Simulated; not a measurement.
GaP

The calculation's input:

```
crystal:
  lattice:
    - [1.9166834121, 3.3197930518, 0.0]
    - [0.0, 0.0, 6.317491696]
    - [5.7500502363, -3.3197930518, 0.0]
  atoms:
    - { symbol: Ga, position: [0.5, 0.500481328, 0.1666666667] }
    - { symbol: Ga, position: [0.0, 0.500481328, 0.6666666667] }
    - { symbol: Ga, position: [0.5, 0.000481328, 0.8333333333] }
    - { symbol: Ga, position: [0.0, 0.000481328, 0.3333333333] }
    - { symbol: P, position: [0.5, 0.874418672, 0.1666666667] }
    - { symbol: P, position: [0.0, 0.874418672, 0.6666666667] }
    - { symbol: P, position: [0.5, 0.374418672, 0.8333333333] }
    - { symbol: P, position: [0.0, 0.374418672, 0.3333333333] }
basis:
  ecutwfc: 420
kpoints:
  mp_grid: { grid: [10, 6, 6] }
hamiltonian:
  xc: pbesol
scf:
  occupations: { method: gaussian, width: 0.1 }
output:
  forces: true
  stress: true
  eigenvalues: true
  write_density: true
  write_potential: true
  elf: true
  volumetric_format: npy
relax:
  adjacent_minimum: "off"
  f_tol: 0.015
  max_steps: 60
  cell: { stress_tol: 0.15 }
```

Run with:

```sh
dft run input.yaml --threads 1 --pin off --max-ram 2560MiB --backend cpu --events-out ev --progress --plain --runs-dir out
```

The fields are those of the relaxed geometry.

Space group P6₃mc; a cell that goes back to a database of computed crystals (as listed there, or changed since), not necessarily the ambient phase.

All numbers below come from an electronic-structure code, DFT PBEsol, scalar-relativistic, plane waves, PAW.

In a PAW calculation such maps are meaningful between the atoms, not at the nuclei.

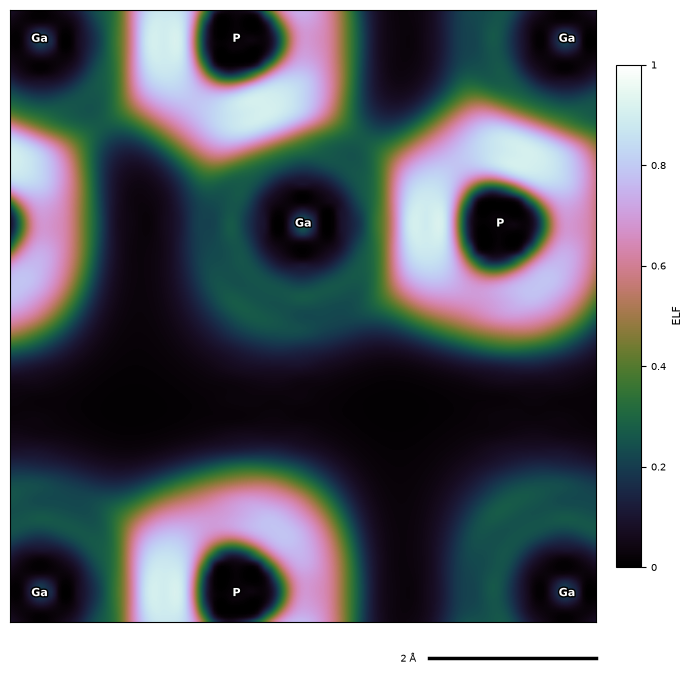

Figure 1. ELF on the (100) plane of the calculation cell.

Question: Read the bonding off the picture.

Answer: The plane passes through Ga and P nuclei. Ga–P (2.36 Å): the ELF peaks at about 0.90 in the valence shell of P, 0.7 Å from its nucleus, and is about 0.75 at the midpoint.

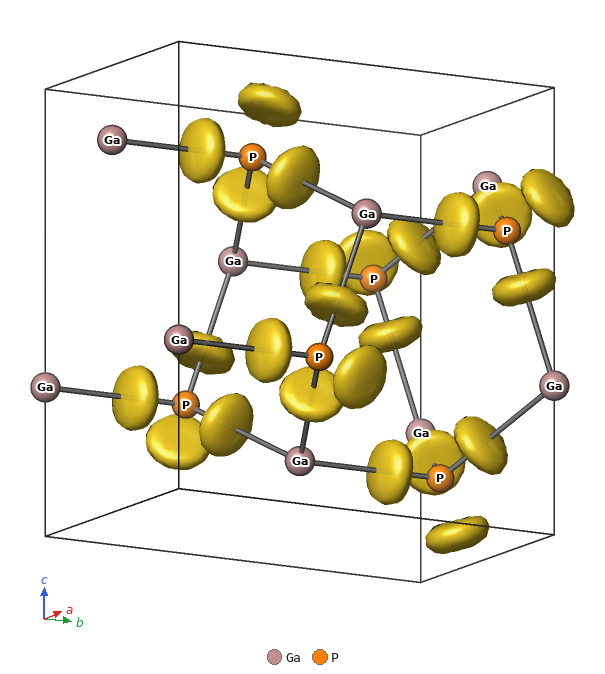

Figure 2. Isosurface of the electron localisation function at 0.85 (yellow), seen at an oblique angle. Only the valence region is drawn (cores and ρ < 0.01 e/Å³ removed). Sticks mark near contacts.

Question: What do the ELF domains correspond to?

Answer: At this value the surface marks out 16 lobes of the valence shell of P pointing towards Ga (polar bonds), counted in one cell of 8 atoms. Regions shared between cells count once. Profiles from the grid: Ga–P (2.35 Å): the ELF peaks at about 0.90 in the valence shell of P, 0.9 Å from its nucleus, and is about 0.75 at the midpoint.

Question: Does the calculation make it a metal, or give it a gap?

Answer: It is gapped, with a Kohn–Sham gap of 1.3 eV at the computed k-points (the band edges may lie off the mesh, which would make the gap smaller).

Timing: the PBEsol cell relaxation behind this (8 atoms in its input) needed 3.1 min of wall time on one thread of Arm Neoverse V2, with a peak memory of 0.77 GiB. The host was shared, so the time is rough. The program was a development build.
